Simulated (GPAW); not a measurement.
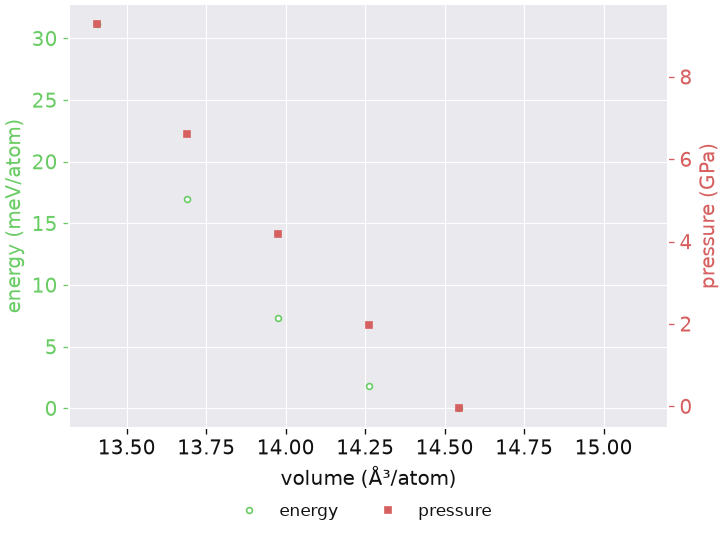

The figure shows the energy and pressure against volume for BeS, space group F-43m (No. 216).

Cell as given: a = 3.429 Å, b = 3.429 Å, c = 3.429 Å, α = 60.00°, β = 60.00°, γ = 60.00°; 2 atoms.

How it was computed, with GPAW 26.7.0: PAW DFT in plane waves, on a grid or in atomic orbitals, no spin polarisation; energies at scaled volumes of the given cell, shape and fractions fixed, counted from the fit's minimum, third-order Birch-Murnaghan fit. Level: r2SCAN.

- k mesh: 9×9×9
- occupations: Fermi–Dirac
- smearing width: 0.05 eV
- potentials: GPAW PAW data sets (gpaw data 1.2.1)
- wave cutoff: 800 eV
- program settings: basis pw

The points at volume 14.83 Å³/atom and 15.12 Å³/atom are left out of the plot. What values does the calculation give there?

| volume (Å³/atom) | energy (meV/atom) | pressure (GPa) |
| --- | --- | --- |
| 14.83 | 1.67 | −1.89 |
| 15.12 | 6.47 | −3.57 |

Caveats: the fit and the printed pressures may not fully agree, or the minimum may lie near the end of the range.

The r2SCAN equation of state behind this (2 atoms in its input) took 5.2 min on one thread of Arm Neoverse V1. The host was shared, so the time is rough.
